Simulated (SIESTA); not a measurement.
**A series of single points on Se**

System: Se (3 atoms in the cell).
Method: Kohn-Sham DFT of a periodic cell, LDA, PseudoDojo 0.4 standard, converted to PSML, no spin polarisation (SIESTA 5.4.2).

The 7 runs differ only in the geometry, by an even scaling of the cell at fixed fractional positions. The structure derives from an entry of the Crystallography Open Database.

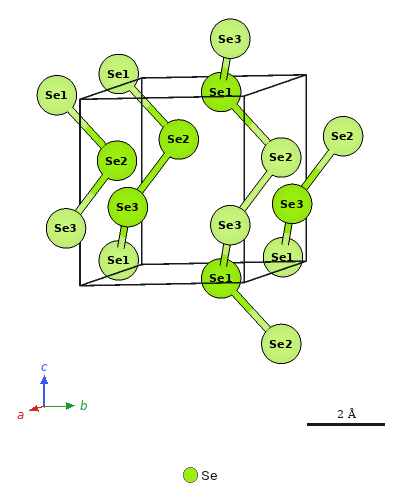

Figure 1. The structure of run 4 (ball-and-stick view of the cell of the calculation, seen slightly off an axis; neighbours outside the cell are drawn fainter; atoms are numbered from 1 in the order of the input). An atom can appear more than once, as a periodic image.

**Input of run 4**
```
SystemName                      Selenium
SystemLabel                     Se
NumberOfSpecies                 1
NumberOfAtoms                   3
%block ChemicalSpeciesLabel
  1  34 Se
%endblock ChemicalSpeciesLabel

LatticeConstant                 1.0 Ang
%block LatticeVectors
     4.3662000000     0.0000000000     0.0000000000
    -2.1831000000     3.7812401180     0.0000000000
     0.0000000000     0.0000000000     4.9536000000
%endblock LatticeVectors
AtomicCoordinatesFormat         Fractional
%block AtomicCoordinatesAndAtomicSpecies
     0.7746000000     0.7746000000     0.0000000000  1  Se
     0.0000000000     0.2254000000     0.6666666667  1  Se
     0.2254000000     0.0000000000     0.3333333333  1  Se
%endblock AtomicCoordinatesAndAtomicSpecies

%block kgrid.MonkhorstPack
    7   0   0  0.0
    0   7   0  0.0
    0   0   6  0.0
%endblock kgrid.MonkhorstPack
XC.Functional                   LDA
XC.Authors                      PW92
PAO.BasisSize                   DZP
PAO.EnergyShift                 0.003 Ry
Mesh.Cutoff                     500 Ry
OccupationFunction              FD
ElectronicTemperature           0.05 eV
MaxSCFIterations                120
SCF.MustConverge                false
SCF.Mixer.Method                Pulay
SCF.Mixer.Weight                0.25
SCF.Mixer.History               8
SCF.DM.Tolerance                5.0e-05
SCF.H.Tolerance                 1.0e-03 eV
WriteForces                     true
Charge.Mulliken                 end
%block PAO.Basis
  Se 4
  n=4 0 2
    5.129 0.000
  n=4 1 2
    6.695 0.000
  n=3 2 2
    2.657 0.000
  n=4 2 1
    6.695
%endblock PAO.Basis
```

Command:
```bash
siesta Se.fdf > Se.out 2>&1
```

Lattice vectors (Å) and fractional positions of run 4:
```
   4.366200    0.000000    0.000000
  -2.183100    3.781240    0.000000
   0.000000    0.000000    4.953600
Se  0.774600  0.774600  0.000000
Se -0.000000  0.225400  0.666667
Se  0.225400  0.000000  0.333333
```

Run 6 differs from it as follows:
```diff
-     4.3662000000     0.0000000000     0.0000000000
-    -2.1831000000     3.7812401180     0.0000000000
-     0.0000000000     0.0000000000     4.9536000000
+     4.4236565890     0.0000000000     0.0000000000
+    -2.2118282945     3.8309989837     0.0000000000
+     0.0000000000     0.0000000000     5.0187864228
```

**Results, with one run withheld**

| run | volume per atom (Å³) | free energy per atom, from the lowest run given (meV) | pressure (GPa) | gap on the mesh (eV) |
| --- | --- | --- | --- | --- |
| 1 | 25.625 | 64.86 | 7.30 | 1.04 |
| 2 | 26.170 | 42.73 | 5.73 | 1.02 |
| 3 | 26.716 | 25.73 | 4.30 | 1.00 |
| 4 | 27.261 | 13.38 | 2.99 | 0.98 |
| 5 | 27.806 | 5.26 | 1.82 | 0.97 |
| 6 | 28.351 | ? | ? | ? |
| 7 | 28.896 | 0.00 | −0.20 | 0.93 |

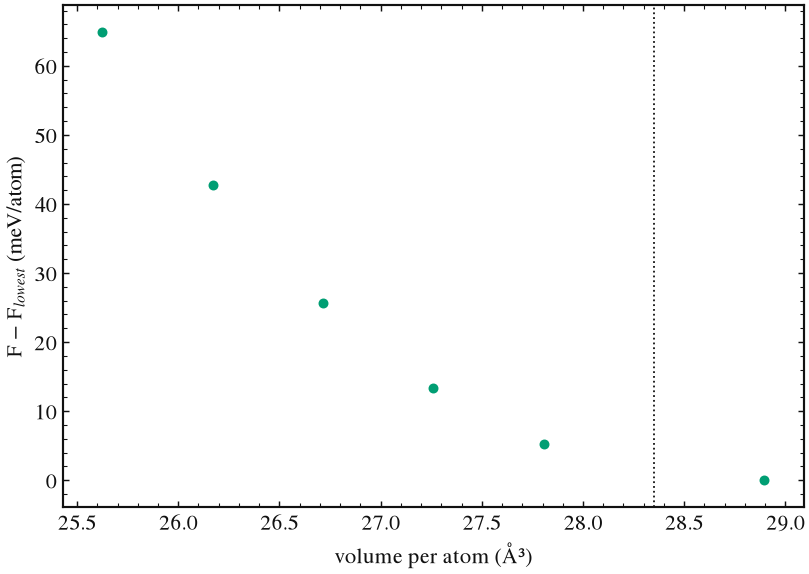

Figure 2. Free energy per atom of the runs given; the dotted line marks run 6.

Fit the runs given and predict run 6.

A cubic polynomial in V^(−2/3) (the Birch–Murnaghan form), fitted to the 6 runs given, misses them by at most 0.01 meV per atom. With x = V^(−2/3) − 0.11099 Å⁻², it reads F = 17.769 + 7956.7 x + 8.9168e+05 x² + 1.068e+06 x³ (meV per atom). At run 6 it gives 0.91 meV per atom, and the run itself gives 0.91. The slope of the fit gives a pressure −dF/dV of 0.76 GPa there, and the run prints 0.76 GPa. The fit has its minimum at 28.776 Å³ per atom, where V d²F/dV² gives 49.2 GPa. Cell shape and fractional positions are held, so this is the stiffness under even scaling; the relaxed bulk modulus wasn't computed and can be far lower in a crystal of layers, chains or molecules like this one. The gap on the mesh goes, without turning, from 1.04 eV in run 1 to 0.93 eV in run 7; run 6 has 0.95 eV. These are gaps of this functional on this mesh, which can miss the band edges; they aren't the measured gap.

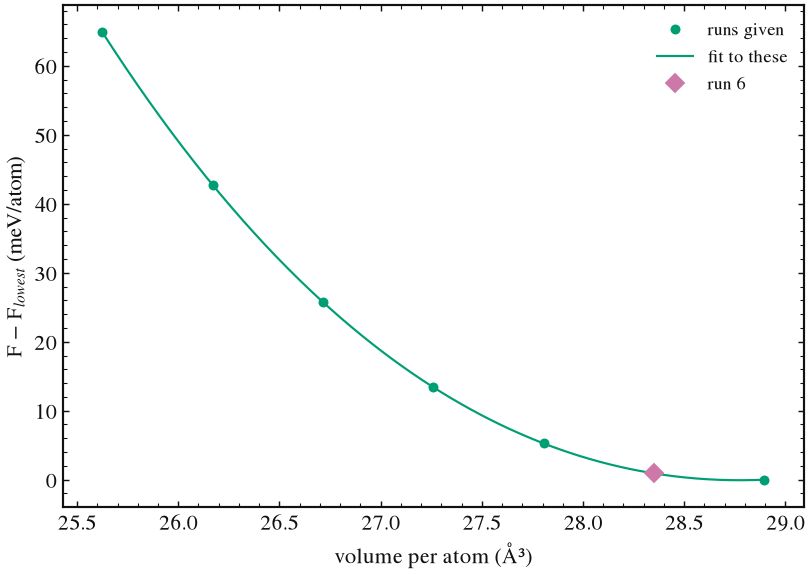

Figure 3. The fit and the withheld run.

**Some lines of the output (run 6)**
```
[...]
outcell: Cell volume (Ang**3)        :     85.0535
stepf: Fermi-Dirac step function
siesta: Etot    =     -9889.675360
siesta: FreeEng =     -9889.675360
        iscf     Eharris(eV)        E_KS(eV)     FreeEng(eV)     dDmax    Ef(eV) dHmax(eV)
siesta: E_KS(eV) =            -9889.9284
siesta: E_KS - E_eggbox =     -9889.9284
siesta: Etot    =     -9889.928404
siesta: FreeEng =     -9889.928408
siesta:         Fermi =      -4.473737
siesta: Cell volume =         85.053493 Ang**3
    Orbital volume contribution        =           2.045913 eV
```

Notes: Points of doubt noted for this run: mulliken charges mean little with such far-reaching orbitals. With a small basis of atomic orbitals these values can differ much from converged plane-wave results.

Timing: 7 timed runs behind this (LDA single point; inputs of 3 atoms) took 15 to 17 s of wall time each (median 16 s), on one thread of Arm Neoverse V2. The hosts were shared, so the times are rough.
